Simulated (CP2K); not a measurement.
System: AgI.

The calculation's input:

```
&GLOBAL
  PROJECT agi_scf
  RUN_TYPE ENERGY_FORCE
  PRINT_LEVEL LOW
&END GLOBAL
&FORCE_EVAL
  METHOD QS
  STRESS_TENSOR ANALYTICAL
  &DFT
    BASIS_SET_FILE_NAME BASIS_MOLOPT_UZH
    POTENTIAL_FILE_NAME POTENTIAL_UZH
    &MGRID
      CUTOFF 450
      REL_CUTOFF 60
      NGRIDS 5
    &END MGRID
    &QS
      METHOD GPW
      EPS_DEFAULT 1.0E-10
    &END QS
    &KPOINTS
      SCHEME MONKHORST-PACK 7 7 4
      GAMMA_CENTERED T
      SYMMETRY T
      SYMMETRY_BACKEND SPGLIB
    &END KPOINTS
    &SCF
      SCF_GUESS ATOMIC
      EPS_SCF 1.0E-6
      MAX_SCF 100
      ADDED_MOS 20
      CHOLESKY OFF
      EPS_EIGVAL 1.0E-7
      &DIAGONALIZATION ON
        ALGORITHM STANDARD
      &END DIAGONALIZATION
      &MIXING ON
        METHOD BROYDEN_MIXING
        ALPHA 0.4
        BETA 1.5
        NBUFFER 8
      &END MIXING
      &SMEAR ON
        METHOD FERMI_DIRAC
        ELECTRONIC_TEMPERATURE [K] 580.226
      &END SMEAR
    &END SCF
    &XC
      &XC_FUNCTIONAL
        &GGA_X_PBE_SOL
        &END GGA_X_PBE_SOL
        &GGA_C_PBE_SOL
        &END GGA_C_PBE_SOL
      &END XC_FUNCTIONAL
    &END XC
    &PRINT
      &KPOINTS ON
      &END KPOINTS
      &MULLIKEN ON
      &END MULLIKEN
      &MO ON
        ENERGIES T
        OCCUPATION_NUMBERS T
        &EACH
          QS_SCF 0
        &END EACH
        ADD_LAST NUMERIC
      &END MO
      &LOWDIN ON
      &END LOWDIN
      &HIRSHFELD ON
        SHAPE_FUNCTION DENSITY
      &END HIRSHFELD
      &E_DENSITY_CUBE ON
        STRIDE 1
      &END E_DENSITY_CUBE
      &V_HARTREE_CUBE ON
        STRIDE 1
      &END V_HARTREE_CUBE
      &ELF_CUBE ON
        STRIDE 1
      &END ELF_CUBE
    &END PRINT
  &END DFT
  &SUBSYS
    &CELL
      A 4.5900000000 0.0000000000 0.0000000000
      B -2.2950000000 3.9750566034 0.0000000000
      C 0.0000000000 0.0000000000 7.5200000000
      PERIODIC XYZ
    &END CELL
    &COORD
      I   -0.0000000002 2.6500377357 3.7600000000
      I   2.2950000002 1.3250188677 0.0000000000
      Ag  -0.0000000002 2.6500377357 0.9776000000
      Ag  2.2950000002 1.3250188677 4.7376000000
    &END COORD
    &KIND I
      BASIS_SET TZVP-MOLOPT-PBE-GTH-q7
      POTENTIAL GTH-PBE-q7
    &END KIND
    &KIND Ag
      BASIS_SET TZVP-MOLOPT-PBE-GTH-q11
      POTENTIAL GTH-PBE-q11
    &END KIND
    &PRINT
      &ATOMIC_COORDINATES ON
      &END ATOMIC_COORDINATES
      &CELL ON
      &END CELL
    &END PRINT
  &END SUBSYS
  &PRINT
    &FORCES ON
    &END FORCES
    &STRESS_TENSOR ON
    &END STRESS_TENSOR
  &END PRINT
&END FORCE_EVAL
```

Command:

```sh
OMP_NUM_THREADS=1 mpirun -n 4 cp2k.psmp -i agi_scf.inp -o agi_scf.out
```

Below, planes, directions and counts refer to the conventional cell (a = 4.59 Å, b = 4.59 Å, c = 7.52 Å, α = 90.00°, β = 90.00°, γ = 120.00°).

Space group P6₃mc.

Level of theory: Kohn-Sham DFT of a periodic cell, PBEsol, GTH-PBE with UZH-TZVP basis in CP2K 2026.2.

Q: What can the converged valence pseudo-density and electron localisation function tell about the bonding?

A: Ag–I (2.78 Å): the density is about 0.33 e/Å³ at the midpoint; the ELF is about 0.40 at the midpoint and 0.15 at its lowest between the atoms.

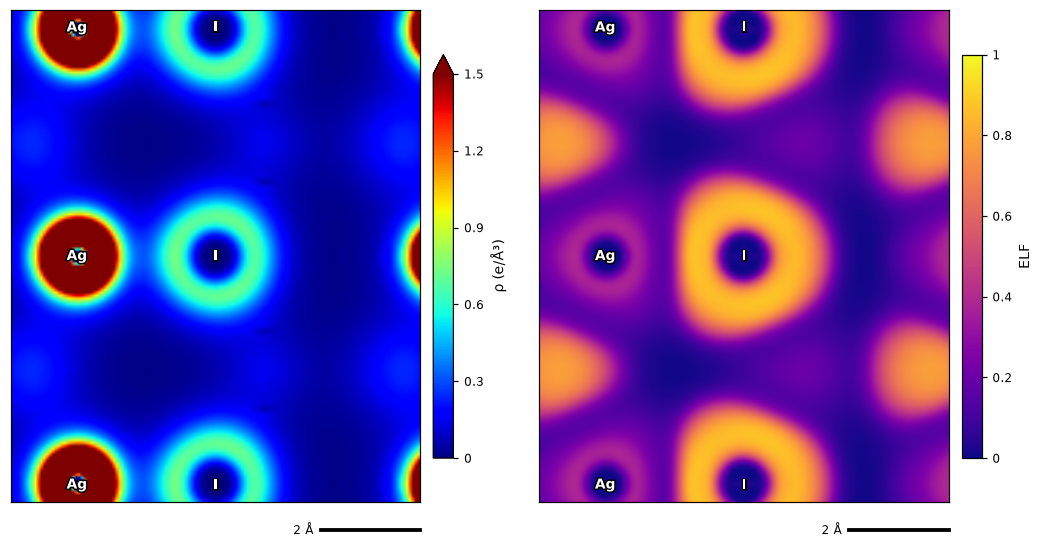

Computed valence pseudo-density and electron localisation function on the (11̄0) plane of the conventional cell, in this order. 

In a pseudopotential calculation such maps are meaningful between the atoms, not at the nuclei.

Timing: the PBEsol single point behind this (4 atoms in its input) took 19 s of wall time on 4 MPI ranks of Arm Neoverse V1. The host was shared with other jobs, which can slow a run.
